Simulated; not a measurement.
KLuS₂ (space group R-3m, No. 166): a calculation's input that goes back to an entry of the Crystallography Open Database (an earlier step may have relaxed or displaced it).

```yaml
crystal:
  lattice:
    - [3.95143, 0.00000, 0.00000]
    - [-1.97571, 3.42204, 0.00000]
    - [0.00000, 0.00000, 21.89857]
  atoms:
    - { symbol: K, position: [0.00000, 0.00000, 0.00000] }
    - { symbol: Lu, position: [0.66667, 0.33333, 0.83333] }
    - { symbol: S, position: [0.33333, 0.66667, 0.89976] }
    - { symbol: S, position: [0.00000, 0.00000, 0.76690] }
    - { symbol: K, position: [0.66667, 0.33333, 0.33333] }
    - { symbol: Lu, position: [0.33333, 0.66667, 0.16667] }
    - { symbol: S, position: [0.00000, 0.00000, 0.23310] }
    - { symbol: S, position: [0.66667, 0.33333, 0.10024] }
    - { symbol: K, position: [0.33333, 0.66667, 0.66667] }
    - { symbol: Lu, position: [0.00000, 0.00000, 0.50000] }
    - { symbol: S, position: [0.66667, 0.33333, 0.56643] }
    - { symbol: S, position: [0.33333, 0.66667, 0.43357] }
```

Describe how the polyhedra about Lu are linked (bonds: Lu–S below 3 Å).

Lu: LuS6 octahedron, sharing edges with six neighbours.

They form layers of edge-sharing octahedra parallel to (001). Their corner atoms also have K as close neighbours (those links are not drawn).

Centre to centre across a shared edge: 3.95 Å.

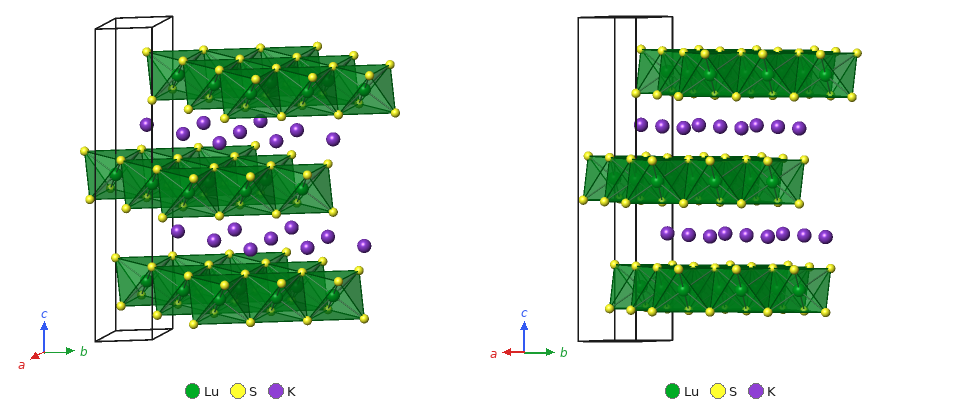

Polyhedra are drawn about Lu (bonds: Lu–S below 3 Å); other atoms are plain spheres. Two views of the same piece.

Timing: a run of the PBE single point behind this (4 atoms in its input) took 2.8 s on 4 threads of Arm Neoverse N1, with a peak memory of 0.44 GiB. The command was `dft run input.yaml --threads 4 --pin off --max-ram 3686MiB --backend cpu --events-out ev --progress --plain --runs-dir out`. The host was shared with other jobs. The program was a development build.
